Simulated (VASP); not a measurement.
System ScH₂ (space group Fm-3m, No. 225); source of the atomic positions: an entry of the Crystallography Open Database, as set up for an electronic-structure calculation.

```
CELL_PARAMETERS angstrom
4.78315 0.00000 0.00000
0.00000 4.78315 0.00000
0.00000 0.00000 4.78315
ATOMIC_POSITIONS crystal
Sc 0.00000 0.00000 0.00000
H 0.25000 0.25000 0.75000
H 0.25000 0.75000 0.75000
Sc 0.00000 0.50000 0.50000
H 0.25000 0.75000 0.25000
H 0.25000 0.25000 0.25000
Sc 0.50000 0.00000 0.50000
H 0.75000 0.25000 0.25000
H 0.75000 0.75000 0.25000
Sc 0.50000 0.50000 0.00000
H 0.75000 0.75000 0.75000
H 0.75000 0.25000 0.75000
```

Describe how the polyhedra about Sc are linked (bonds: H–Sc below 2.3 Å).

Sc: ScH8 cube, sharing edges with twelve neighbours.

They form a three-dimensional framework of edge-sharing cubes.

Centre to centre across a shared edge: 3.38 Å.

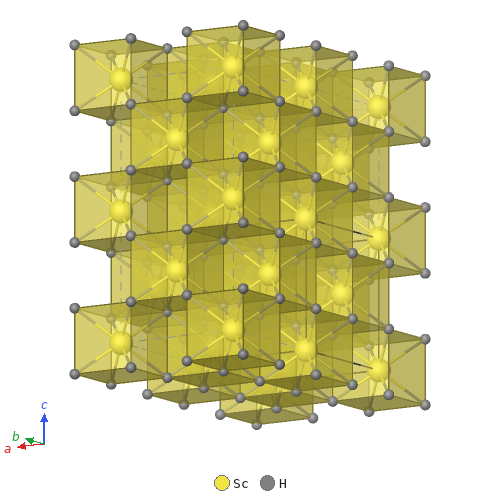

Polyhedra are drawn about Sc (bonds: H–Sc below 2.3 Å); other atoms are plain spheres.

Cost: the PBE single point behind this (3 atoms in its input) took 14 s (wall time) on one MPI rank of Intel Xeon 6975P-C (Granite Rapids). Launch command: `mpirun -np 1 vasp_std > vasp.out`. The host was shared with other jobs, which can slow a run.
